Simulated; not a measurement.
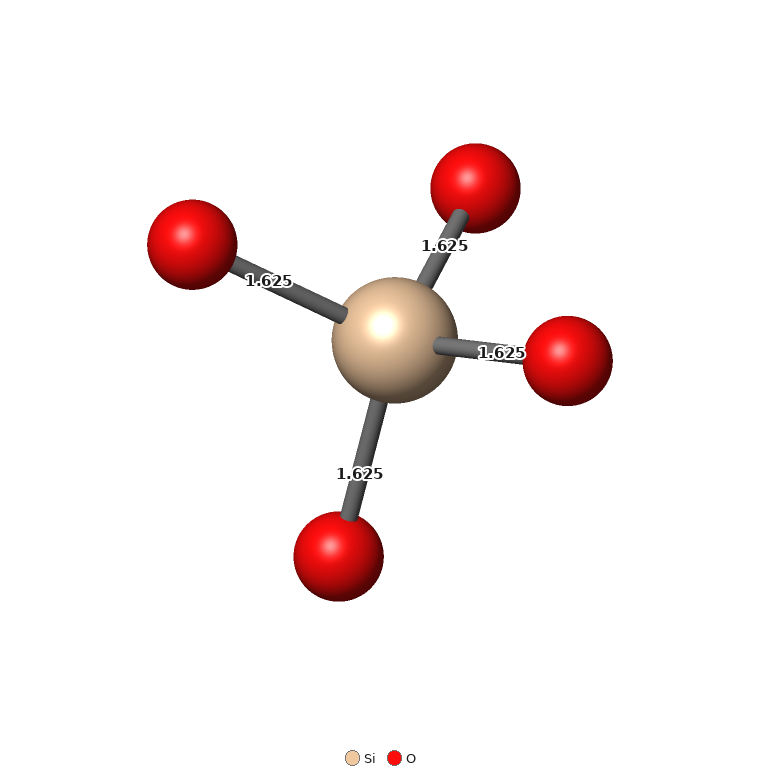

The surroundings of site Si1 (at 0.794, 0.794, 0.500) in SiO$_{2}$ in space group P4_32_12, with bond lengths in Å.

Origin of the cell: the end point of a relaxation with DFT, PBE, plane waves, PAW.

```yaml
crystal:
  lattice:
    - [5.08440, 0.00000, 0.00000]
    - [0.00000, 5.08440, 0.00000]
    - [0.00000, 0.00000, 7.09678]
  atoms:
    - { symbol: Si, position: [0.79390, 0.79390, 0.50000] }
    - { symbol: Si, position: [0.70610, 0.29390, 0.25000] }
    - { symbol: Si, position: [0.20610, 0.20610, 0.00000] }
    - { symbol: Si, position: [0.29390, 0.70610, 0.75000] }
    - { symbol: O, position: [0.25884, 0.40646, 0.82569] }
    - { symbol: O, position: [0.09354, 0.75884, 0.57569] }
    - { symbol: O, position: [0.74116, 0.59354, 0.32569] }
    - { symbol: O, position: [0.90646, 0.24116, 0.07569] }
    - { symbol: O, position: [0.75884, 0.09354, 0.42431] }
    - { symbol: O, position: [0.59354, 0.74116, 0.67431] }
    - { symbol: O, position: [0.24116, 0.90646, 0.92431] }
    - { symbol: O, position: [0.40646, 0.25884, 0.17431] }
```

Bond valence s = exp((R0 − d)/b), R0 fitted to published crystal structures with b = 0.37 Å; R0 in Å: Si4+–O 1.620.

Calculate the bond-valence sum of Si1 from the bonds drawn.

Answer. 4 × 0.987 = 3.95 v.u., against a formal valence of 4: a close match.

And over the whole structure?

Answer.
```json
{"site": "Si1", "x, y, z": "0.794, 0.794, 0.500", "formal valence": "+4", "bond-valence sum": "3.97", "difference": "-0.03"}
{"site": "O1", "x, y, z": "0.259, 0.406, 0.826", "formal valence": "−2", "bond-valence sum": "1.99", "difference": "-0.01"}
```

These sums include all anions within 5 Å. The global instability index (root mean square of the differences over all atoms) is 0.02 v.u.: little strain. Cells relaxed with PBE tend to have slightly long bonds, which would lower such sums; a cell held at other lengths needn't follow.

Run time: the PBE relaxation behind this (12 atoms in its input) took 64 s of wall time on one NVIDIA H100 GPU, with 2 threads of AMD EPYC 7R13 (Zen 3). The host was shared with other jobs. The program was a development build.
